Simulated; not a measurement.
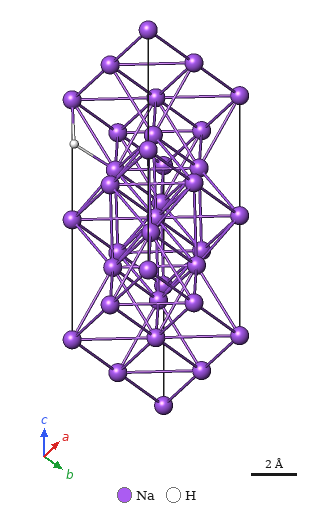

A defect cell of composition Na$_{16}$H, before the relaxation. The picture is a ball-and-stick view of the cell of the calculation, seen from a free direction.

Case: H interstitial, charge +0, atoms relaxed.

These are results of DFT PBE, scalar-relativistic, plane waves, PAW, not measurements.

Input file:
```yaml
crystal:
  lattice:
    - [3.752737412, -6.4999318651, 0.0]
    - [-7.505474824, 0.0, 0.0]
    - [0.0, 0.0, -12.1426245628]
  atoms:
    - { symbol: Na, position: [0.0, 0.0, 1.0] }
    - { symbol: Na, position: [0.5, 0.0, 1.0] }
    - { symbol: Na, position: [0.0, 0.5, 1.0] }
    - { symbol: Na, position: [0.5, 0.5, 1.0] }
    - { symbol: Na, position: [0.1666666667, 0.3333333333, 0.75] }
    - { symbol: Na, position: [0.6666666667, 0.3333333333, 0.75] }
    - { symbol: Na, position: [0.1666666667, 0.8333333333, 0.75] }
    - { symbol: Na, position: [0.6666666667, 0.8333333333, 0.75] }
    - { symbol: Na, position: [0.5, 0.5, 0.5] }
    - { symbol: Na, position: [0.0, 0.5, 0.5] }
    - { symbol: Na, position: [0.5, 0.0, 0.5] }
    - { symbol: Na, position: [0.0, 0.0, 0.5] }
    - { symbol: Na, position: [0.3333333333, 0.1666666667, 0.25] }
    - { symbol: Na, position: [0.8333333333, 0.1666666667, 0.25] }
    - { symbol: Na, position: [0.3333333333, 0.6666666667, 0.25] }
    - { symbol: Na, position: [0.8333333333, 0.6666666667, 0.25] }
    - { symbol: H, position: [0.0182516101, 0.0067276198, 0.8125091138] }
basis:
  ecutwfc: 420
  xc_grid: 2
kpoints:
  mp_grid: { grid: [4, 4, 2], shift: [0.0, 0.0, 0.0] }
hamiltonian:
  xc: pbe
scf:
  occupations: { method: gaussian, width: 0.1 }
output:
  forces: true
  stress: false
  eigenvalues: true
  write_density: true
  write_potential: true
  elf: true
  volumetric_format: npy
relax:
  adjacent_minimum: "off"
  f_tol: 0.02
  max_steps: 60
```

Launched with:
```bash
dft run input.yaml --threads 4 --pin off --max-ram 8192MiB --backend cpu --events-out ev --progress --plain --runs-dir out
```

Where does the relaxation end?

Over 3 geometry steps the energy falls by 26.1 meV per cell of the calculation. The largest force component goes from 0.16 to 0.0053 eV/Å. The largest move is that of H17, 0.13 Å along [−3 −1 −1]. By element the largest moves are H 0.13 Å, Na 0.09 Å. The lattice vectors keep their values. Among the contacts that change: Na8–H17 2.408 → 2.233 Å, Na1–Na8 3.730 → 3.624 Å, Na1–Na5 3.730 → 3.631 Å, Na5–Na8 3.753 → 3.683 Å. Among the angles between lasting bonds that change: Na5–H17–Na8 107.1° → 111.1°, Na1–H17–Na7 111.7° → 107.8°, Na7–H17–Na8 108.1° → 111.2°. The run took 70 s on 4 threads of AMD EPYC 7B13 (Zen 3) (shared host), peak memory 1.8 GiB.

After the run, drawn alike:

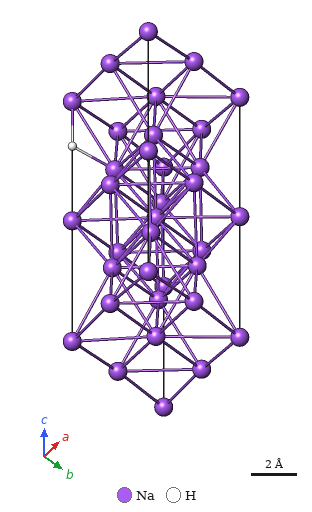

Limits of the set-up: the periodic images lie only 7.5 Å apart, so the values are limited by the cell's size.
